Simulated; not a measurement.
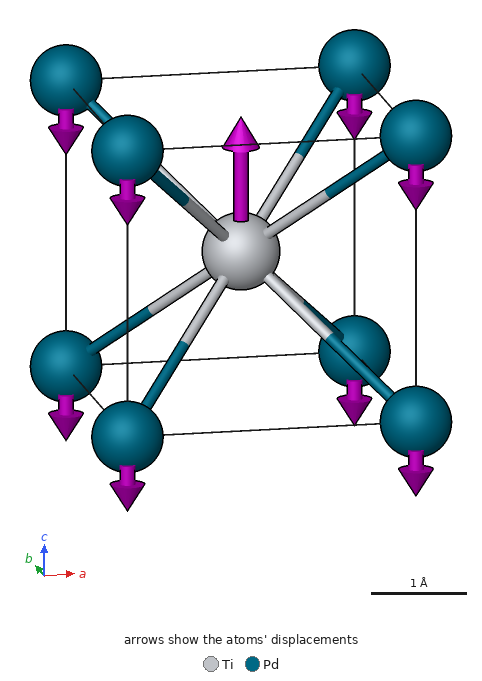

The lowest optical mode of solid TiPd, space group Pm-3m (No. 221), at the zone centre. The purple arrows are the displacements of the atoms (eigenvector over the root of the mass), of arbitrary overall length and sign. Style: ball-and-stick. Shown: the cell of the calculation, slightly off an axis.

Level of theory: DFT LDA, scalar-relativistic, plane waves, PAW.

Input file:
```yaml
crystal:
  lattice:
    - [3.1045293033, 0.0, 0.0]
    - [0.0, 3.1045293033, 0.0]
    - [0.0, 0.0, 3.1045293033]
  atoms:
    - { symbol: Ti, position: [0.5, 0.5, 0.5] }
    - { symbol: Pd, position: [0.0, 0.0, 0.0] }
basis:
  ecutwfc: 420
kpoints:
  mp_grid: { grid: [14, 14, 14] }
hamiltonian:
  xc: lda
scf:
  occupations: { method: fermi_dirac, width: 0.15 }
output:
  eigenvalues: true
phonons:
  method: dfpt
  eigenvectors: true
```

Launched with:
```bash
dft run input.yaml --threads 1 --pin off --max-ram 3072MiB --backend cpu --events-out ev --progress --plain --runs-dir out
```

The frequencies depend somewhat on the k-mesh and the smearing.

Question: Is the structure stable against all modes at this point?

Answer: Yes: this softest mode has a real frequency, and so have all others here. That speaks for this wave vector alone: the rest of the zone isn't judged here. This is the T₁u mode (triply degenerate; one member of the set is drawn) at 21.4 meV, the only optical level, infrared-active by symmetry. The Ti sublattice moves against the Pd sublattice, along c; the kinetic energy is shared as Ti 69 %, Pd 31 %. In this calculation the crystal has no gap, so free carriers would screen its infrared response.

A run of the LDA phonon calculation behind this needed 51 s of wall time on one thread of Arm Neoverse V1, with a peak memory of 0.77 GiB. The host was shared, and the program was a development build.
